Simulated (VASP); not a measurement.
**Electronic-structure run of Cs$_{2}$InAgBr$_{6}$ (part 2 of 3)**

Continued. System: Cs$_{2}$InAgBr$_{6}$ (Fm-3m, 10 atoms in the cell). Method: Kohn-Sham DFT of a periodic cell, PBEsol, VASP PAW PBE potentials, recommended, no spin polarisation (VASP 6.6.1); cutoff 520 eV, 6×6×6 k-mesh, methfessel-paxton of 0.1 eV. The structure derives from a Materials Project entry.

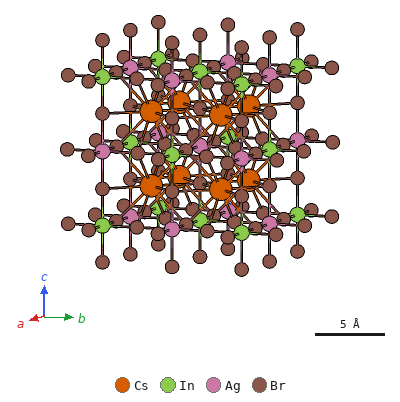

**Figure 1.** The input geometry (ball-and-stick view of the cell 4 times as large as that of the calculation, set on its symmetry axes, seen slightly off an axis; bonded neighbours outside the cell are drawn too). An atom can appear more than once, as a periodic image.

Parts of OUTCAR, continued
```
 k-point     5 :       0.1667    0.1667    0.0000
  band No.  band energies     occupation
      1     -18.9456      2.00000
      2     -18.9362      2.00000
      3     -13.3877      2.00000
      4     -13.3741      2.00000
      5     -13.1253      2.00000
      6     -12.7504      2.00000
      7     -12.7504      2.00000
      8     -12.7504      2.00000
      9     -12.6726      2.00000
     10     -12.6663      2.00000
     11     -12.6663      2.00000
     12     -11.9425      2.00000
     13     -11.9126      2.00000
     14      -5.8879      2.00000
     15      -5.8879      2.00000
     16      -5.8688      2.00000
     17      -5.7994      2.00000
     18      -5.7994      2.00000
     19      -5.7933      2.00000
     20      -4.9242      2.00000
     21      -2.8882      2.00000
     22      -2.4036      2.00000
     23      -2.4036      2.00000
     24      -2.3758      2.00000
     25      -1.9717      2.00000
     26      -1.8986      2.00000
     27      -1.8912      2.00000
     28      -1.8912      2.00000
     29      -0.6643      2.00000
     30      -0.6643      2.00000
     31      -0.6504      2.00000
     32      -0.2984      2.00000
     33      -0.2981      2.00000
     34      -0.2094      2.00000
     35      -0.2094      2.00000
     36       0.0765      2.00000
     37       0.0765      2.00000
     38       0.3120      2.00000
     39       0.3120      2.00000
     40       0.4826      2.00000
     41       0.5619      2.00000
     42       1.1397      1.84090
     43       1.8230     -0.00000
     44       5.7434      0.00000
     45       5.7434      0.00000
     46       5.7464      0.00000
     47       5.8459      0.00000
     48       6.2499      0.00000
     49       6.3079      0.00000
     50       7.1107      0.00000
     51       7.1886      0.00000
     52       7.3460      0.00000
     53       7.3463      0.00000

 [... the levels of 10 k-points are left out ...]

 k-point    16 :      -0.3333    0.5000    0.1667
  band No.  band energies     occupation
      1     -18.9411      2.00000
      2     -18.9392      2.00000
      3     -13.4324      2.00000
      4     -13.3804      2.00000
      5     -12.9901      2.00000
      6     -12.7503      2.00000
      7     -12.7503      2.00000
      8     -12.7503      2.00000
      9     -12.7023      2.00000
     10     -12.6739      2.00000
     11     -12.6708      2.00000
     12     -12.0394      2.00000
     13     -11.9285      2.00000
     14      -5.8043      2.00000
     15      -5.7992      2.00000
     16      -5.7788      2.00000
     17      -5.7628      2.00000
     18      -5.7572      2.00000
     19      -5.7406      2.00000
     20      -4.5959      2.00000
     21      -2.9307      2.00000
     22      -2.3445      2.00000
     23      -2.2994      2.00000
     24      -2.1808      2.00000
     25      -2.0275      2.00000
     26      -1.9256      2.00000
     27      -1.8463      2.00000
     28      -1.8193      2.00000
     29      -1.0256      2.00000
     30      -0.9069      2.00000
     31      -0.8207      2.00000
     32      -0.6045      2.00000
     33      -0.5883      2.00000
     34      -0.5568      2.00000
     35      -0.5154      2.00000
     36      -0.2558      2.00000
     37      -0.1538      2.00000
     38       0.0522      2.00000
     39       0.0572      2.00000
     40       0.1037      2.00000
     41       0.3281      2.00000
     42       0.8174      2.00000
     43       4.0052      0.00000
     44       5.5888      0.00000
     45       6.7545      0.00000
     46       7.1496      0.00000
     47       7.3215      0.00000
     48       7.5963      0.00000
     49       7.6562      0.00000
     50       7.7497      0.00000
     51       7.8379      0.00000
     52       7.8684      0.00000
     53       8.0183      0.00000

------------------------ aborting loop because EDIFF is reached ----------------------------------------

  FORCE on cell =-STRESS in cart. coord.  units (eV):
  Direction    XX          YY          ZZ          XY          YZ          ZX
  --------------------------------------------------------------------------------------
  -------------------------------------------------------------------------------------
  Total       -0.0062702     -0.0062702     -0.0062702      0.0000000      0.0000000     -0.0000000
  in kB       -0.0308842     -0.0308842     -0.0308842      0.0000000      0.0000000     -0.0000000
  external PRESSURE =      -0.0308842 kB  Pullay stress =       0.0000000 kB

 VOLUME and BASIS-vectors are now :
 -----------------------------------------------------------------------------
  energy-cutoff  :      520.00
  volume of cell :      325.28
      direct lattice vectors                 reciprocal lattice vectors
     0.000000000  5.458535397  5.458535397    -0.091599662  0.091599662  0.091599662
     5.458535397  0.000000000  5.458535397     0.091599662 -0.091599662  0.091599662
     5.458535397  5.458535397  0.000000000     0.091599662  0.091599662 -0.091599662

 POSITION                                       TOTAL-FORCE (eV/Angst)
 -----------------------------------------------------------------------------------
      8.18780      8.18780      8.18780         0.000000      0.000000      0.000000
      2.72927      2.72927      2.72927         0.000000     -0.000000      0.000000
      0.00000      0.00000      0.00000         0.000000      0.000000      0.000000
      5.45854      5.45854      5.45854         0.000000      0.000000      0.000000
      2.69393      5.45854      5.45854         0.000015      0.000000      0.000000
      5.45854      5.45854      2.69393         0.000000      0.000000      0.000015
      8.22314      5.45854      5.45854        -0.000015      0.000000      0.000000
      5.45854      2.69393      5.45854         0.000000      0.000015      0.000000
      5.45854      8.22314      5.45854         0.000000     -0.000015      0.000000
      5.45854      5.45854      8.22314         0.000000      0.000000     -0.000015
 -----------------------------------------------------------------------------------
    total drift:                                0.000000      0.000000      0.000000

  FREE ENERGIE OF THE ION-ELECTRON SYSTEM (eV)
  ---------------------------------------------------
  free  energy   TOTEN  =       -30.8189220789 eV

  energy  without entropy=      -30.8190334048  energy(sigma->0) =      -30.81895919
```

CONTCAR
```
Cs2InAgBr6
   1.00000000000000
     0.0000000000000000    5.4585353970000003    5.4585353970000003
     5.4585353970000003    0.0000000000000000    5.4585353970000003
     5.4585353970000003    5.4585353970000003    0.0000000000000000
  Cs              In              Ag              Br
     2     1     1     6
Direct
     0.7500000000000000    0.7500000000000000    0.7500000000000000
     0.2500000000000000    0.2500000000000000    0.2500000000000000
     0.0000000000000000    0.0000000000000000    0.0000000000000000
     0.5000000000000000    0.5000000000000000    0.5000000000000000
     0.7532366327454909    0.2467633672545091    0.2467633672545091
     0.2467633672545091    0.2467633672545091    0.7532366327454909
     0.2467633672545091    0.7532366327454909    0.7532366327454909
     0.2467633672545091    0.7532366327454909    0.2467633672545091
     0.7532366327454909    0.2467633672545091    0.7532366327454909
     0.7532366327454909    0.7532366327454909    0.2467633672545091

  0.00000000E+00  0.00000000E+00  0.00000000E+00
  0.00000000E+00  0.00000000E+00  0.00000000E+00
  0.00000000E+00  0.00000000E+00  0.00000000E+00
  0.00000000E+00  0.00000000E+00  0.00000000E+00
  0.00000000E+00  0.00000000E+00  0.00000000E+00
  0.00000000E+00  0.00000000E+00  0.00000000E+00
  0.00000000E+00  0.00000000E+00  0.00000000E+00
  0.00000000E+00  0.00000000E+00  0.00000000E+00
  0.00000000E+00  0.00000000E+00  0.00000000E+00
  0.00000000E+00  0.00000000E+00  0.00000000E+00
```

This output came from the following input.

INCAR
```
SYSTEM = Cs2InAgBr6
PREC = Accurate
ENCUT = 520
EDIFF = 1E-7
ISMEAR = 1
SIGMA = 0.1
LREAL = .FALSE.
LASPH = .TRUE.
NELM = 80
ALGO = Normal
ISIF = 2
LWAVE = .FALSE.
LCHARG = .FALSE.
LMAXMIX = 4
GGA = PS
NBANDS = 53
KPAR = 4
```

KPOINTS
```
Automatic mesh
0
G
  6 6 6
  0 0 0
```

The PBEsol band structure behind this (10 atoms in its input) needed 14 min on 4 MPI ranks of AMD EPYC 9R45 (Zen 5). Launch command: `mpirun -np 4 vasp_std > vasp.out`. The host was shared with other jobs.
